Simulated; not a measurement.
## Electronic structure of Al in real space

Input file:

```
crystal:
  lattice:
    - [-3.2350204435, -3.2350204435, 3.2350204435]
    - [-3.2350204435, 3.2350204435, -3.2350204435]
    - [3.2350204435, -3.2350204435, -3.2350204435]
  atoms:
    - { symbol: Al, position: [0.5, 0.4876353177, 0.4876353177] }
    - { symbol: Al, position: [0.0, 0.5, 0.5] }
    - { symbol: Al, position: [0.5, 0.0, 0.5] }
    - { symbol: Al, position: [0.0, 0.0, 0.5] }
    - { symbol: Al, position: [0.5, 0.5, 0.0] }
    - { symbol: Al, position: [0.0, 0.5, 0.0] }
    - { symbol: Al, position: [0.5, 0.0, 0.0] }
    - { symbol: Al, position: [0.0, 0.0, 0.0] }
basis:
  ecutwfc: 420
kpoints:
  mp_grid: { grid: [14, 14, 14] }
hamiltonian:
  xc: pbe
scf:
  occupations: { method: gaussian, width: 0.15 }
output:
  forces: true
  stress: true
  eigenvalues: true
  write_density: true
  write_potential: true
  elf: true
  volumetric_format: npy
```

Command:

```sh
dft run input.yaml --threads 1 --pin off --max-ram 2560MiB --backend cpu --events-out ev --progress --plain --runs-dir out
```

Below, planes, directions and counts refer to the conventional cell (a = 6.47 Å, b = 6.47 Å, c = 6.47 Å, α = 90.00°, β = 90.00°, γ = 90.00°).

Space group I4mm; a structure from a database of computed crystals, not necessarily the ambient phase; changed on purpose from its base cell (atom 1 (Al) moved +0.080 A along Cartesian [0 0 1]); not relaxed (largest force 0.3 eV/Å).

The calculation used DFT PBE, scalar-relativistic, plane waves, PAW.

In a PAW calculation such maps are meaningful between the atoms, not at the nuclei.

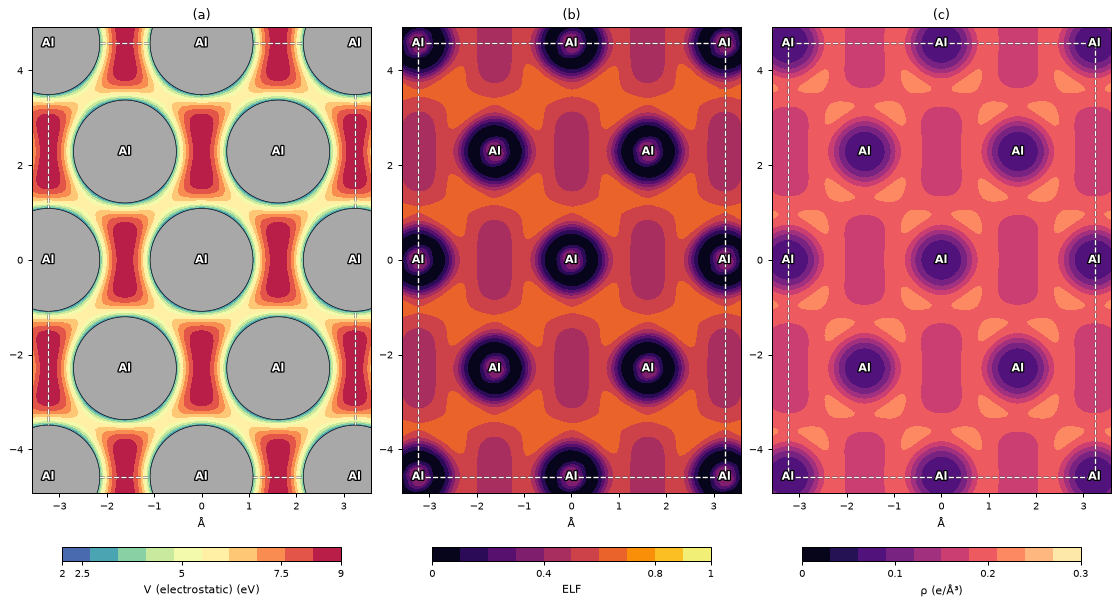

Figure 1. (a) electrostatic potential energy of an electron; (b) ELF; (c) valence electron density on the (110) plane of the conventional cell. Grey discs cover the atomic cores in the potential map.

Interpret the plot.

Atoms in the plane: Al. Al–Al (2.80 Å): ρ at the midpoint is about 0.21 e/Å³; the ELF peaks at about 0.65 between the atoms. Between the atoms the lowest density in this plane is 0.15 e/Å³. Outside the cores the potential energy rises away from the atoms and is highest about 1.7 Å from the nearest atoms; its zero is arbitrary.

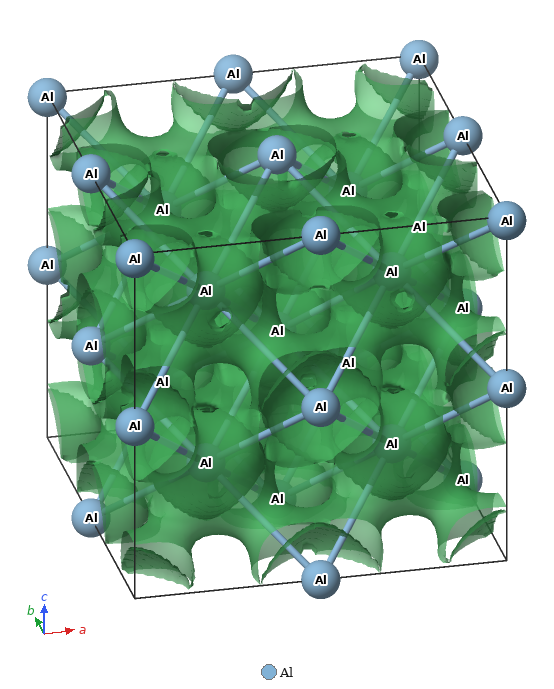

Figure 2. Isosurface of the ELF at 0.55 (green), seen at an oblique angle. Core shells and regions of very low density are left out. Sticks mark near contacts.

Where are the electrons localised?

The ELF exceeds this value in one network that runs through the whole crystal, counted in one cell of 16 atoms. Regions shared between cells count once. There are no localised bonds or lone pairs at this value. Along the contacts the grid gives the following. Al–Al (2.76 Å): the ELF peaks at about 0.70 between the atoms.

Does the calculation make it a metal, or give it a gap?

It has no gap at the Fermi level in this calculation.

Cost: the PBE single point behind this (8 atoms in its input) took 55 s (wall time) on one thread of Intel Xeon Platinum 8259CL (Skylake/Cascade Lake), with a peak memory of 0.84 GiB. The host was shared, so the time is rough. The program was a development build.
